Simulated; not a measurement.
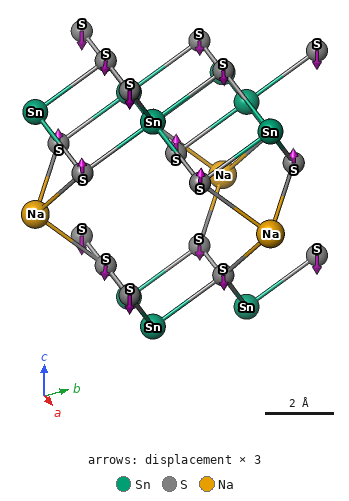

A relaxation of crystalline NaSn4S8 (set up in P-3m1) (coarse preliminary run). The starting structure is drawn; purple arrows show the displacements (the part carried along by the change of the cell is left out), 3 times their true length.

The picture is a ball-and-stick view of the atoms within 5.8 Å of the atom that moves most (axes of the cell of the calculation), seen slightly off an axis.

Case: 1 Na put on empty site 1 of 4 host cells, relaxed.

The calculation used DFT r2SCAN, scalar-relativistic, plane waves, PAW. Set-up: plane-wave cutoff 500 eV; k-point mesh 3 × 3 × 4; occupations gaussian; smearing width 0.1 eV; no spin polarisation; cell and atoms relaxed; force threshold 0.0325 eV/Å; at most 70 steps.

### Atoms of which element are displaced furthest, and by how much?

Sulfur: up to 0.20 Å, against 0.00 Å for sodium.

### What did the optimiser do to the structure, and how much energy did it gain?

The largest moves relative to the cell, 0.20 Å, are those of S atoms. Na and Sn stay in place. The volume changes by +14.4 %, with a = b 7.350 → 7.415 Å (+0.9 %), c 6.244 → 7.020 Å (+12.4 %). Near-neighbour distances that change, for instance: Na–S 2.695 → 2.938 Å, S–Sn 2.576 → 2.610 Å, S–Sn 2.576 → 2.581 Å. Bond angles that change, for instance: S–Na–S 86.0° → 77.7°, S–Na–S 94.0° → 102.3°, Sn–S–Na 72.6° → 78.5°. The space group stays P-3m1 (No. 164). Over 4 accepted moves (5 points after the start) the energy falls by 33.3 meV per atom. Largest force component: 0.21 eV/Å at the start, 0.012 eV/Å at the end. Pressure: 3.52 GPa at the start and 0.11 GPa at the end. The SCF was repeated once at an unchanged geometry on a basis and grid sized afresh for the cell, which shifted the energy by 0.5 meV per atom at most.

Run time: the r2SCAN cell relaxation behind this (13 atoms in its input) needed 1.7 min (wall time) on 2 threads of Arm Neoverse V2, with a peak memory of 1.6 GiB. The command was `dft run input.yaml --threads 2 --pin off --max-ram 5120MiB --backend cpu --events-out ev --progress --plain --runs-dir out`. The machine was shared, and the program was a development build.
